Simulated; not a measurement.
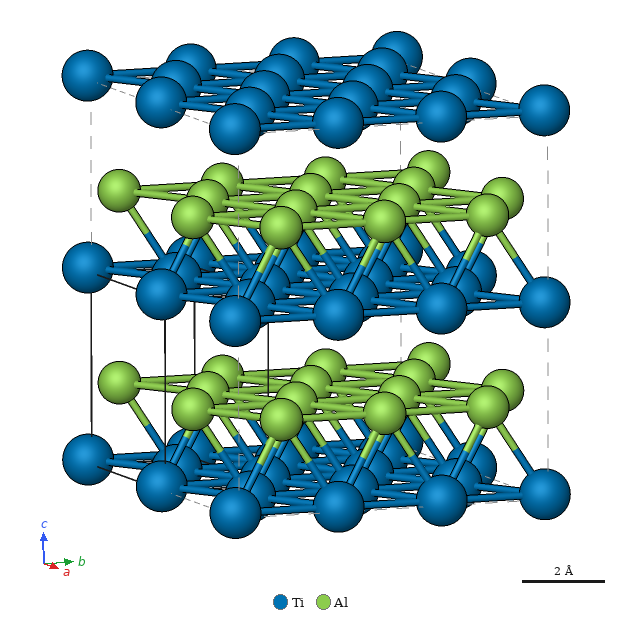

The figure gives a ball-and-stick picture of the atoms, viewed slightly off an axis. The conventional unit cell (solid box) is repeated to 2×3×2 cells. Cell: a = 4.770 Å, b = 2.730 Å, c = 4.754 Å, α = 90.00°, β = 90.23°, γ = 90.00°.

- The formula is TiAl.
- The symmetry is that of Cm (No. 8), on a base-centred monoclinic lattice.
- With Z = 2, the cell contains 2 Ti, 2 Al.
- Neighbours within bonding distance: Ti 8 and Al 8. Some metal-metal contacts may not be counted.

The initial geometry was a structure listed in the Materials Project. The cell was then strained or its atoms displaced on purpose. It went into a calculation with the program.

At this level of theory the cell isn't at rest (compressed, at 8 GPa and forces up to 1.5 eV/Å), so its distances can differ from those at equilibrium, the more so the softer the solid.

The PBEsol single point behind this (2 atoms in its input) took 71 s on one thread (processor not recorded). The program was a development build.
